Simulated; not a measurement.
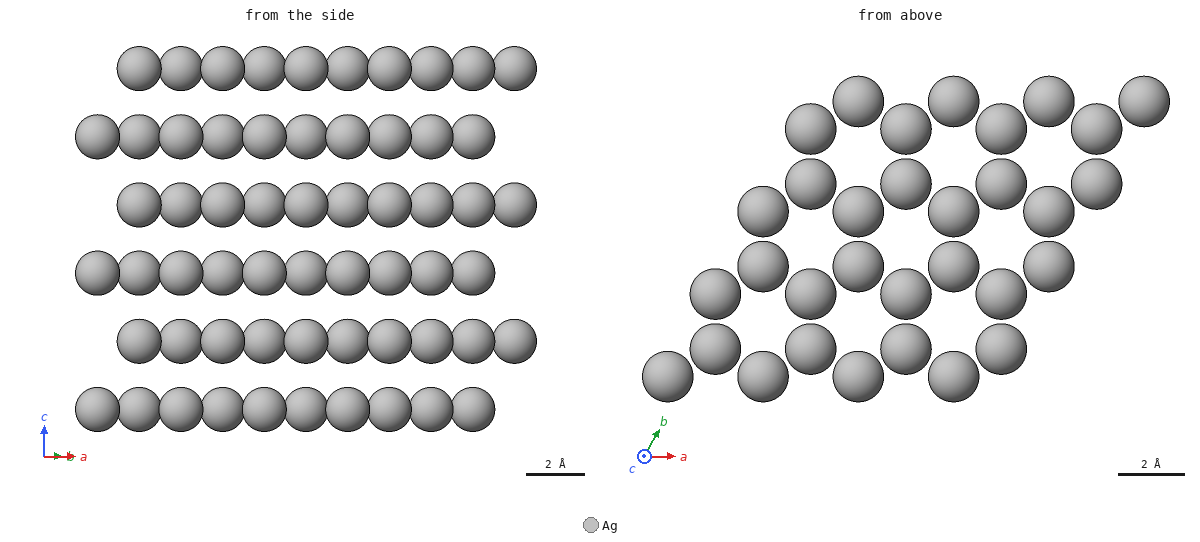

A spheres-only picture of a periodic slab, seen from the side and from above. The surface normal points up in side views; the vacuum is left out. 4×4 cells are drawn in the plane, with atoms at the edges repeated.

The cell holds 6 Ag.

Estimate the thickness.

About 12 Å from the lowest to the highest atom.

Count the planes and say what each contains, starting at the top.

Six planes: Ag / Ag / Ag / Ag / Ag / Ag.

The structure was taken from a structure as deposited in the Crystallography Open Database. The crystal was then opened or pressed together across a cut. A calculation with the program used it as input.

The r2SCAN single point behind this (6 atoms in its input) took 94 s of wall time on 2 threads of virtual AMD Turin (Zen 5), with a peak memory of 2.1 GiB. The host was shared with other jobs. The program was a development build.
